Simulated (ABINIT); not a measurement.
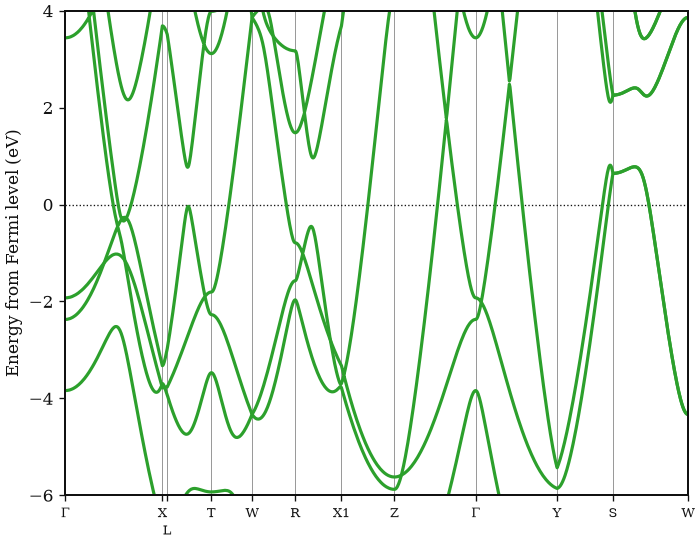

Band structure. Energies are counted from the Fermi level. The path runs straight from each named point to the next.

System: Ge, space group Imma, 2 atoms in the primitive cell.

```xyz
2
Lattice="-2.4959 2.6509 1.4369 2.4959 -2.6509 1.4369 2.4959 2.6509 -1.4369" Properties=species:S:1:pos:R:3 pbc="T T T"
Ge    0.0000    1.3254    0.1841
Ge    2.4959    1.3254    1.2529
```

Level of theory: PBEsol, JTH PAW PBE v2.0, no spin polarisation, no spin-orbit coupling, 11×11×11 k mesh, 599 eV cutoff, Fermi-Dirac smearing of 0.05 eV; code ABINIT 10.8.3 (patched build).

Does this material conduct, going by its bands?

A metal: 4 bands cross the Fermi level along this path.

Which levels at Γ lie nearest to the Fermi level?

At Γ the nearest levels lie 1.93 eV below and 3.44 eV above the Fermi level.

The PAW data sets were made with another functional. This isn't the form of Ge at room conditions, which is diamond. In reduced coordinates of the cell that was run, X is (0.323, 0.323, −0.323), L is (0.295, 0.352, −0.295), T is (0, 0.5, 0), W is (0.25, 0.25, 0.25), R is (0.5, 0, 0), X1 is (0.677, −0.323, 0.323), Z is (0.5, −0.5, 0.5), Y is (−0.472, 0.472, 0.472) and S is (0, 0, 0.5).

Run time: the PBEsol band structure behind this (2 atoms in its input) took 8.6 min (wall time) on one thread of Intel Xeon 6975P-C (Granite Rapids). Command: `abinit run.abi > log 2>&1`. The host was shared, so the time is rough.
